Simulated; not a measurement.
# KMgF3 (P1) in the unnamed code: convergence with smearing width

Aim: find how far smearing width must go before the results for KMgF3 settle, at PBE. This setting moves, with any that are tied to it; all else stays.

Program: the unnamed code. These are calculated values, not measurements. Logs are shortened: lines on timing, memory, paths and dates and some standing lists are left out, and cuts for length are marked.

### Step 1. The cell of the first run

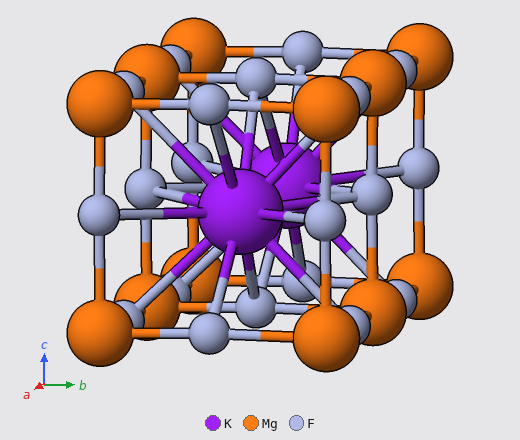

The structure, seen slightly off an axis (potassium purple, magnesium orange, fluorine light blue).

The cell isn't the ideal one: atoms moved at random, drawn with an rms of 0.05 Å.

### Step 2. With smearing width 0.3 eV

The input, input.yaml:

```yaml
crystal:
  lattice:
    - [3.9859, 0.0, 0.0]
    - [0.0, 3.9859, 0.0]
    - [0.0, 0.0, 3.9859]
  atoms:
    - { symbol: K, position: [0.491557, 0.521418, 0.483788] }
    - { symbol: Mg, position: [-0.001863, 0.006229, 0.0002] }
    - { symbol: F, position: [0.001548, 0.000836, 0.515127] }
    - { symbol: F, position: [-0.002412, 0.48898, 0.009739] }
    - { symbol: F, position: [0.506706, 0.008142, -0.00277] }
hamiltonian:
  xc: pbe
  pseudopotentials: { kind: paw, source: jth }
kpoints:
  mp_grid: { grid: [5, 5, 5] }
scf:
  occupations: { method: fermi_dirac, width: 0.3 }
output:
  forces: true
  stress: true
  eigenvalues: true
```

Potentials or basis: JTH PAW.

Started as:

```sh
dft run input.yaml --threads 2 --pin off --max-ram 5632MiB --backend cpu --events-out ev --progress --plain --runs-dir out
```

It took 34 s on 2 threads of Arm Neoverse V1, shared host; peak memory 0.86 GiB.

What came out:

```
Free energy            : -5894.4297 eV
Pressure               : 4.6 GPa
Largest force          : 0.799 eV/Å
Band gap on the k mesh : 7.37 eV, indirect (least direct gap 7.62 eV)
```

### Step 3. With smearing width 0.2 eV

Changes to input.yaml since step 2:

```diff
@@ -17,3 +17,3 @@
 scf:
-  occupations: { method: fermi_dirac, width: 0.3 }
+  occupations: { method: fermi_dirac, width: 0.2 }
 output:
```

Potentials or basis: JTH PAW.

Started as:

```sh
dft run input.yaml --threads 2 --pin off --max-ram 5632MiB --backend cpu --events-out ev --progress --plain --runs-dir out
```

Wall time 33 s (2 threads of Arm Neoverse V1, shared host); peak memory 0.84 GiB.

What came out:

```
Free energy            : -5894.4297 eV
Pressure               : 4.6 GPa
Largest force          : 0.799 eV/Å
Band gap on the k mesh : 7.37 eV, indirect (least direct gap 7.62 eV)
```

### Step 4. With smearing width 0.15 eV

Changes to input.yaml since step 3:

```diff
@@ -17,3 +17,3 @@
 scf:
-  occupations: { method: fermi_dirac, width: 0.2 }
+  occupations: { method: fermi_dirac, width: 0.15 }
 output:
```

Started as:

```sh
dft run input.yaml --threads 2 --pin off --max-ram 5632MiB --backend cpu --events-out ev --progress --plain --runs-dir out
```

Wall time 33 s (2 threads of Arm Neoverse V1, shared host); peak memory 0.82 GiB.

Results:

* Free energy: -5894.4297 eV
* Pressure: 4.6 GPa
* Largest force: 0.799 eV/Å
* Band gap on the k mesh: 7.37 eV, indirect (least direct gap 7.62 eV)

### Step 5. With smearing width 0.1 eV

Changes to input.yaml since step 4:

```diff
@@ -17,3 +17,3 @@
 scf:
-  occupations: { method: fermi_dirac, width: 0.15 }
+  occupations: { method: fermi_dirac, width: 0.1 }
 output:
```

Started as:

```sh
dft run input.yaml --threads 2 --pin off --max-ram 5632MiB --backend cpu --events-out ev --progress --plain --runs-dir out
```

Run time: 34 s. Hardware: 2 threads of Arm Neoverse V1, shared host; peak memory 0.82 GiB.

Results:

| Property | Result |
| --- | --- |
| Free energy | -5894.4297 eV |
| Pressure | 4.6 GPa |
| Largest force | 0.799 eV/Å |
| Band gap on the k mesh | 7.37 eV, indirect (least direct gap 7.62 eV) |

### Step 6. With smearing width 0.05 eV

Changes to input.yaml since step 5:

```diff
@@ -17,3 +17,3 @@
 scf:
-  occupations: { method: fermi_dirac, width: 0.1 }
+  occupations: { method: fermi_dirac, width: 0.05 }
 output:
```

Potentials or basis: JTH PAW.

Started as:

```sh
dft run input.yaml --threads 2 --pin off --max-ram 5632MiB --backend cpu --events-out ev --progress --plain --runs-dir out
```

Wall time 32 s (2 threads of Arm Neoverse V1, shared host); peak memory 0.82 GiB.

Results (log left out):

| Quantity | Value |
| --- | --- |
| Free energy | -5894.4297 eV |
| Pressure | 4.6 GPa |
| Largest force | 0.799 eV/Å |
| Band gap on the k mesh | 7.37 eV, indirect (least direct gap 7.62 eV) |

### Step 7. With smearing width 0.025 eV

Changes to input.yaml since step 6:

```diff
@@ -17,3 +17,3 @@
 scf:
-  occupations: { method: fermi_dirac, width: 0.05 }
+  occupations: { method: fermi_dirac, width: 0.025 }
 output:
```

Started as:

```sh
dft run input.yaml --threads 2 --pin off --max-ram 5632MiB --backend cpu --events-out ev --progress --plain --runs-dir out
```

It took 33 s on 2 threads of Arm Neoverse V1, shared host; peak memory 0.82 GiB.

The run converged. Its results:

```yaml
Free_energy: -5894.4297 eV
Pressure: 4.6 GPa
Largest_force: 0.799 eV/Å
Band_gap_on_the_k_mesh: 7.37 eV, indirect (least direct gap 7.62 eV)
```

### Step 8. With smearing width 0.01 eV

Changes to input.yaml since step 7:

```diff
@@ -17,3 +17,3 @@
 scf:
-  occupations: { method: fermi_dirac, width: 0.025 }
+  occupations: { method: fermi_dirac, width: 0.01 }
 output:
```

Started as:

```sh
dft run input.yaml --threads 2 --pin off --max-ram 5632MiB --backend cpu --events-out ev --progress --plain --runs-dir out
```

Run time: 33 s. Hardware: 2 threads of Arm Neoverse V1, shared host; peak memory 0.82 GiB.

The run converged. Its results:

* Free energy: -5894.4297 eV
* Pressure: 4.6 GPa
* Largest force: 0.799 eV/Å
* Band gap on the k mesh: 7.37 eV, indirect (least direct gap 7.62 eV)

### Step 9. With smearing width 0.005 eV

Changes to input.yaml since step 8:

```diff
@@ -17,3 +17,3 @@
 scf:
-  occupations: { method: fermi_dirac, width: 0.01 }
+  occupations: { method: fermi_dirac, width: 0.005 }
 output:
```

Potentials or basis: JTH PAW.

Started as:

```sh
dft run input.yaml --threads 2 --pin off --max-ram 5632MiB --backend cpu --events-out ev --progress --plain --runs-dir out
```

What it wrote:

```text
Warning: the checks of this K dataset prove no rule for summing its radial tables, as where they were carried onto another mesh than they were made on, and Gregory's rule is taken, under which a leading mesh point left out moves its sums only by what lay on the interval it spanned. That does not make them correct, and they differ from Quantum ESPRESSO's on this file; a re-export a fraction of a mesh step off can move them. hamiltonian.pseudopotentials.radial_quadrature: simpson_from_first_knot sums it by `pw.x`'s rule; on a PAW file no value gives `pw.x`'s numbers. What more to know: hamiltonian.pseudopotentials.radial_quadrature, in the input reference
Warning: the checks of this Mg dataset prove no rule for summing its radial tables, as where they were carried onto another mesh than they were made on, and Gregory's rule is taken, under which a leading mesh point left out moves its sums only by what lay on the interval it spanned. That does not make them correct, and they differ from Quantum ESPRESSO's on this file; a re-export a fraction of a mesh step off can move them. hamiltonian.pseudopotentials.radial_quadrature: simpson_from_first_knot sums it by `pw.x`'s rule; on a PAW file no value gives `pw.x`'s numbers. What more to know: hamiltonian.pseudopotentials.radial_quadrature, in the input reference
Warning: the checks of this F dataset prove no rule for summing its radial tables, as where they were carried onto another mesh than they were made on, and Gregory's rule is taken, under which a leading mesh point left out moves its sums only by what lay on the interval it spanned. That does not make them correct, and they differ from Quantum ESPRESSO's on this file; a re-export a fraction of a mesh step off can move them. hamiltonian.pseudopotentials.radial_quadrature: simpson_from_first_knot sums it by `pw.x`'s rule; on a PAW file no value gives `pw.x`'s numbers. What more to know: hamiltonian.pseudopotentials.radial_quadrature, in the input reference
Warning: RAYON_NUM_THREADS=2 ignored (pool sized by the plan → 2); use --threads N
Engine: dft, aarch64-unknown-linux-gnu
Pseudopotentials: kind: paw
Pseudopotential: K, paw, valence charge 9, recommended cutoff 690 eV (normal), K.paw
Pseudopotential: Mg, paw, valence charge 10, recommended cutoff 900 eV (normal), Mg.paw
Pseudopotential: F, paw, valence charge 7, recommended cutoff 1500 eV (normal), F.paw
Functional definition: PBE
  parameter kappa = 0.804
  parameter beta = 0.06672455060314922
  exchange = pbe_x(kappa = kappa, mu = beta*pi^2/3)
  correlation = pbe_c(beta = beta)
Crystal: 5 atoms, lattice volume = 63.326 Å³
Basis set: ecut = 1500 eV, 8385 PW (Γ), exchange–correlation on 108×108×108 points (8 copies of the dense FFT grid, shifted against one another)
Bands: 25, of which v1, the nominal top of the filled ones, is band 20 counted from 1 (19 counted from 0)
Symmetry: 1 space group operations
Space group: P1 (ITA 1), of the structure as read, at distance tolerance 4.0e-5 Å
k-points: 63 of 125 (time reversal used)
Non-local potential: K, projectors of the file, l = 0: 2, l = 1: 2, l = 2: 1
Non-local potential: Mg, projectors of the file, l = 0: 2, l = 1: 2
Non-local potential: F, projectors of the file, l = 0: 2, l = 1: 2
PAW form: soft (Blöchl's): semilocal exchange-correlation on the pseudo side does not see the compensation charge
PAW one-centre angular grid: K, 110 points (default); XC on 64 Gauss nodes
PAW one-centre angular grid: Mg, 110 points (default); XC on 64 Gauss nodes
PAW one-centre angular grid: F, 110 points (default); XC on 64 Gauss nodes
Initial density: superposition of atomic densities (chi_scale 0.1, normalization cell, long waves kept (reshape's long-wave potential 0.00 eV rms))
Initial wavefunctions: pseudopotential atomic-orbital guess
Functional: x = pbe(κ = 0.804, μ = 0.2195149727645171), c = pbe(β = 0.06672455060314922)
SCF iter   1: F=—  HF=-5897.730862 eV  |F-HF|=—  |Δ(HF+E_count)|=         —  Δρ=1.34e-1  dr2=9.56e0  ethr=3.10e-3  ⟨swp⟩=10.3  Hψ=11182  notcnv=0
preconditioner: auto → Resta (q_TF=auto, 2.527 Å⁻¹)  ε∞=3.5  [insulator: Δε(μ)=4.849 eV  Ē_g=16.013 eV  σ=0.005 eV  W_gap=1.00  n_scr=18 (ndim 8)  ℏωp=25.6 eV  f_vac=0.000  D(μ)=0.00/eV (n_scr^D=0)  ε∞_Penn≈3.5]
SCF iter   2: F=—  HF=-5894.874461 eV  |F-HF|=—  |Δ(HF+E_count)|=    2.86e0  Δρ=4.37e-2  dr2=1.15e0  ethr=3.10e-3  ⟨swp⟩=3.9  Hψ=3901  notcnv=0  defer=63
SCF iter   3: F=—  HF=-5894.533798 eV  |F-HF|=—  |Δ(HF+E_count)|=   3.41e-1  Δρ=2.13e-2  dr2=3.41e-1  ethr=2.87e-3  ⟨swp⟩=3.2  Hψ=2984  notcnv=0  defer=63
SCF iter   4: F=—  HF=-5894.427693 eV  |F-HF|=—  |Δ(HF+E_count)|=   1.06e-1  Δρ=6.99e-3  dr2=1.95e-2  ethr=8.53e-4  ⟨swp⟩=4.6  Hψ=3210  notcnv=0  defer=63
SCF iter   5: F=—  HF=-5894.429589 eV  |F-HF|=—  |Δ(HF+E_count)|=   1.90e-3  Δρ=1.05e-3  dr2=4.53e-4  ethr=4.89e-5  ⟨swp⟩=3.7  Hψ=3199  notcnv=0
automatic band count: iteration 5 solves 24 bands in place of 25: the levels show a gap, and the empty bands left out lie too high to hold charge; the band table lists the bands solved (type scf.n_extra_bands for more)
SCF iter   6: F=—  HF=-5894.429896 eV  |F-HF|=—  |Δ(HF+E_count)|=   3.06e-4  Δρ=3.61e-4  dr2=5.08e-5  ethr=1.13e-6  ⟨swp⟩=4.0  Hψ=3374  notcnv=0  defer=1
SCF iter   7: F=—  HF=-5894.429721 eV  |F-HF|=—  |Δ(HF+E_count)|=   1.74e-4  Δρ=2.34e-4  dr2=1.80e-5  ethr=1.27e-7  ⟨swp⟩=2.2  Hψ=3034  notcnv=0
SCF iter   8: F=—  HF=-5894.429719 eV  |F-HF|=—  |Δ(HF+E_count)|=   2.87e-6  Δρ=6.43e-5  dr2=1.24e-6  ethr=4.51e-8  ⟨swp⟩=2.0  Hψ=2448  notcnv=0
SCF iter   9: F=-5894.429719 eV  HF=-5894.429719 eV  |F-HF|=5.17e-8  |Δ(HF+E_count)|=   5.70e-7  Δρ=1.34e-5  dr2=7.76e-8  ethr=2.50e-10  ⟨swp⟩=5.8  Hψ=9226  notcnv=0
SCF 1 converged in 9 iterations: F = -5894.429719 eV  dr2 = 7.76e-8
SCF converged after 9 iterations
Free energy (F): -5894.429719 eV
Harris-Foulkes:  -5894.429719 eV  (|F-HF|=5.17e-8)
Internal energy: -5894.429719 eV  (E = F + TS)
E sigma→0 (E₀):  -5894.429719 eV
Fermi energy:    6.755375 eV
--- Per-component energies (eV) ---
  E_band       = -488.383579
  E_kinetic    = 1113.360962
  E_local      = -3585.213899  (includes V_loc(G=0)·N_el)
  E_nonlocal   = 4.531158
  E_hartree    = 1192.226618
  E_xc         = -422.398656
  E_vxc        = -547.940909  (∫ρ·V_xc dr)
  E_paw        = -1479.068750  (= ΣΔE_a)
  E_vpaw       = 142.429401  (= ΣTr[D̂ρ^β])
  E_aug_tail   = -0.000068  (compensation charges beyond the density's cutoff)
  E_ewald      = -2717.867085
  E_smearing   = -0.000000  (= −TS)
  E_closure    = -0.000000  (closes the sum)
  Σ components = -5894.429719   (vs F -5894.429719, Δ=0.00e0)
--- Forces (eV/Å), atoms counted from 1 ---
  atom   1  K      0.08734505    -0.18584018     0.20033092
  atom   2  Mg     0.20703147    -0.41255526     0.34666965
  atom   3  F      0.02358780    -0.06374524    -0.66065808
  atom   4  F      0.06250997     0.79690066    -0.00320937
  atom   5  F     -0.38049585    -0.13471967     0.11682571
  max |Σ_I F_I| component: 4.12e-5 eV/Å
--- Stress (GPa, compression-positive) ---
        4.492725      -0.028246       0.023211
       -0.028246       4.757457       0.055665
        0.023211       0.055665       4.635181
  P = ⅓ Tr σ = 4.6285 GPa (46.285 kbar)
--- Band table (eV; the first three rows and the last of 63) ---
  k-point 0: bands = ["-67.5782", "-34.3444", "-34.3427", "-34.3421", "-22.5100", "-16.9847", "-16.3375", "-16.3318", "-6.0060", "-6.0025", "-5.9973", "0.7265", "0.7280", "0.7325", "2.4893", "2.4965", "2.5048", "2.7959", "2.8040", "2.8121", "10.4359", "13.2192", "13.2438", "15.3617"]
  k-point 1: bands = ["-67.5782", "-34.3460", "-34.3436", "-34.3420", "-22.5002", "-16.9411", "-16.3821", "-16.3295", "-5.9986", "-5.9851", "-5.9815", "0.7582", "0.7707", "0.7782", "2.3892", "2.4083", "2.4306", "2.4731", "2.7283", "2.7395", "11.1126", "13.5632", "13.6206", "15.4582"]
  k-point 2: bands = ["-67.5782", "-34.3500", "-34.3437", "-34.3419", "-22.4842", "-16.8535", "-16.4719", "-16.3248", "-5.9916", "-5.9548", "-5.9524", "0.8469", "0.8571", "0.9098", "1.8133", "2.2743", "2.2954", "2.3012", "2.6158", "2.6264", "12.6313", "13.9031", "14.1522", "15.7765"]
  k-point 62: bands = ["-67.5781", "-34.3488", "-34.3466", "-34.3451", "-22.4702", "-16.7453", "-16.4760", "-16.3886", "-6.0532", "-6.0343", "-5.9537", "0.0895", "1.2579", "1.4180", "1.5246", "1.7940", "2.1259", "2.6806", "2.7112", "2.8052", "13.2636", "14.3330", "14.6916", "15.1967"]
```

It took 33 s on 2 threads of Arm Neoverse V1, shared host; peak memory 0.82 GiB.

Results:

```yaml
Free_energy: -5894.4297 eV
Pressure: 4.6 GPa
Largest_force: 0.799 eV/Å
Band_gap_on_the_k_mesh: 7.37 eV, indirect (least direct gap 7.62 eV)
```

### Step 10. Result

```csv
smearing width,"energy less the tightest run, at zero smearing (meV/atom)",SCF cycles,CPU time (s),peak memory (GiB)
0.3 eV,0.00,10,68,0.86
0.2 eV,0.00,9,66,0.84
0.15 eV,0.00,9,66,0.82
0.1 eV,0.00,9,67,0.82
0.05 eV,0.00,9,64,0.82
0.025 eV,0.00,9,65,0.82
0.01 eV,0.00,9,65,0.82
0.005 eV,0.00,9,65,0.82
```

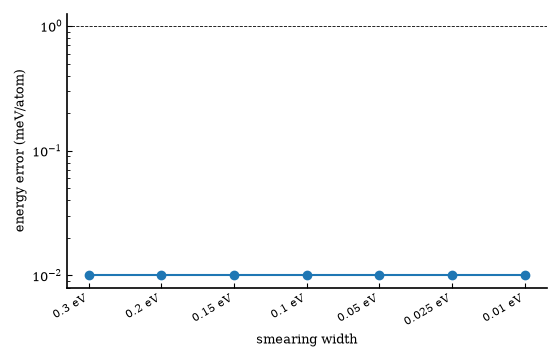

Size of the energy error against the tightest run, which is left out; errors under 0.01 meV/atom are drawn at 0.01, and the dashed line marks 1 meV/atom.

Against the tightest run, the energy stays within 1 meV/atom from 0.3 eV on. The tightest run that finished is the yardstick and may itself not be fully converged.

Caveats: odd divisions of the mesh miss points on the zone boundary, where band edges often lie, so the gap on the mesh can be too wide.
